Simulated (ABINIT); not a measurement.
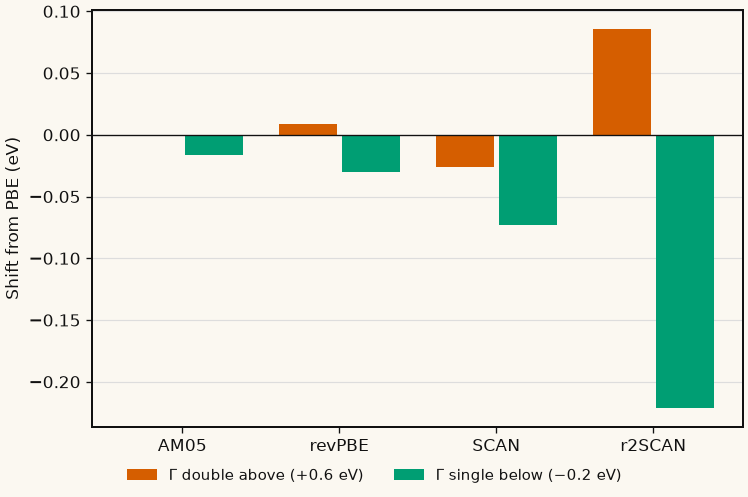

Levels near the Fermi level of hcp Ta, space group P6_3/mmc (No. 194), 2 atoms in the cell (a = 2.900 Å, c = 5.166 Å (hexagonal axes)), a metal, by five methods on one cell, as shifts from PBE. Each level is counted from the Fermi level of its run and named by k point, degeneracy (spin aside) and side; the legend gives its PBE energy.

> Which method departs most from PBE, and how?

r2SCAN: it moves Γ double above by +0.09 eV and Γ single below by −0.22 eV. At these levels the other methods stay within 0.07 eV of PBE.

```csv
method,Γ double above (eV),Γ single below (eV)
AM05,0.59,−0.18
PBE,0.59,−0.17
revPBE,0.60,−0.20
SCAN,0.56,−0.24
r2SCAN,0.68,−0.39
```

Settings. AM05: JTH PAW PBE v2.0, 11×11×5 k mesh, 626 eV cutoff, Fermi-Dirac smearing of 0.05 eV (ABINIT). PBE: JTH PAW PBE v2.0, 11×11×5 k mesh, 626 eV cutoff, Fermi-Dirac smearing of 0.05 eV (ABINIT 10.8.3 (patched build)). revPBE: JTH PAW PBE v2.0, 11×11×5 k mesh, 626 eV cutoff, Fermi-Dirac smearing of 0.05 eV (ABINIT 10.8.3 (patched build)). SCAN: JTH PAW PBE v2.0, 11×11×5 k mesh, 626 eV cutoff, Fermi-Dirac smearing of 0.05 eV (ABINIT). r2SCAN: JTH PAW PBE v2.0, 11×11×5 k mesh, 626 eV cutoff, Fermi-Dirac smearing of 0.05 eV (ABINIT). No run carries moments or holds spin-orbit coupling.

Spin-orbit coupling is left out, which matters for Ta. The k mesh is thin for a metal, so its Fermi level is uncertain. This isn't the form of Ta at room conditions, which is bcc. AM05, revPBE, SCAN and r2SCAN: the PAW data sets were made with another functional. The Fermi levels are those of this mesh and smearing.

Wall-clock times with 2 atoms in the input: revPBE single point, 54 s; PBE single point, 56 s; AM05 single point, 59 s; SCAN single point, 2.9 min; r2SCAN single point, 3.2 min. They ran on one thread of Arm Neoverse N1. Launch command: `abinit run.abi > log 2>&1`. The times give a sense of scale, and aren't a controlled comparison. The hosts were shared with other jobs, which can slow a run.
